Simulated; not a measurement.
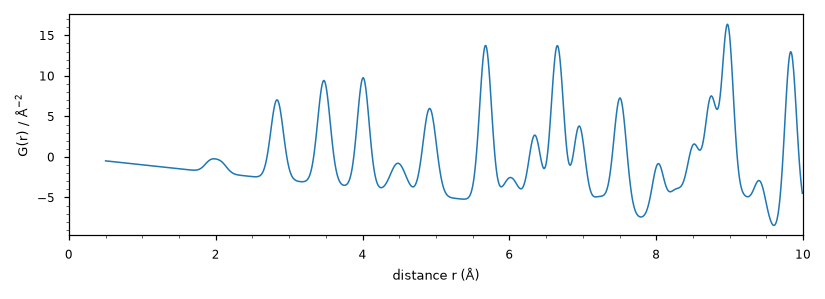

The curve is a calculated X-ray PDF: distances of the static structure, each pair weighted by the product of the atomic numbers (X-ray weights at Q = 0), broadened by Gaussians with σ = 0.08 Å. There is no Q-range truncation.

Candidate structures:

A. 
```
Ba Ti O
1.0
     5.68102    0.00000    0.00000
     0.00000    5.67507    0.00000
    -0.00527    0.00000    4.01123
Ba Ti O
2 2 6
Direct
  0.99992 0.00000 0.00050
  0.49992 0.50000 0.00050
  0.50673 0.00000 0.49434
  0.00673 0.50000 0.49434
  0.74058 0.75256 0.50657
  0.74058 0.24744 0.50657
  0.49299 0.00000 0.01122
  0.24058 0.25256 0.50657
  0.24058 0.74744 0.50657
  0.99299 0.50000 0.01122
```

B. 
```cif
data_structure
_symmetry_space_group_name_H-M 'Pm-3m'
_symmetry_Int_Tables_number 221
_cell_length_a 3.8275
_cell_length_b 3.8275
_cell_length_c 3.8275
_cell_angle_alpha 90.000
_cell_angle_beta 90.000
_cell_angle_gamma 90.000
_cell_volume 56.07
loop_
_atom_site_label
_atom_site_type_symbol
_atom_site_symmetry_multiplicity
_atom_site_Wyckoff_symbol
_atom_site_fract_x
_atom_site_fract_y
_atom_site_fract_z
_atom_site_occupancy
Sr1 Sr 1 b 0.50000 0.50000 0.50000 1
Ti1 Ti 1 a 0.00000 0.00000 0.00000 1
O1 O 3 d 0.50000 0.00000 0.00000 1
```

Origins: A, the geometry relaxed with the program, DFT, PAW plane waves, r2scan+U; B, the end point of a relaxation (final pressure about 20 GPa) with DFT, PAW plane waves, pbe+U.

**From which structure was the curve computed?**

Candidate A, BaTiO3 (first clear peaks at 1.99 Å (Ti–O) and 2.84 Å (Ba–O)). B would give first clear peaks at 1.91 Å (Ti–O) and 2.71 Å (Sr–O).

Time and hardware: of two timed runs behind this (inputs of 10 atoms), the shorter took 76 s of wall time and the longer 2.6 min, on 2 threads (processor not recorded). Launch command of the longer: `dft run input.yaml --threads 2 --pin off --max-ram 4096MiB --backend cpu --events-out ev --progress --plain --runs-dir out`. The program was a development build.
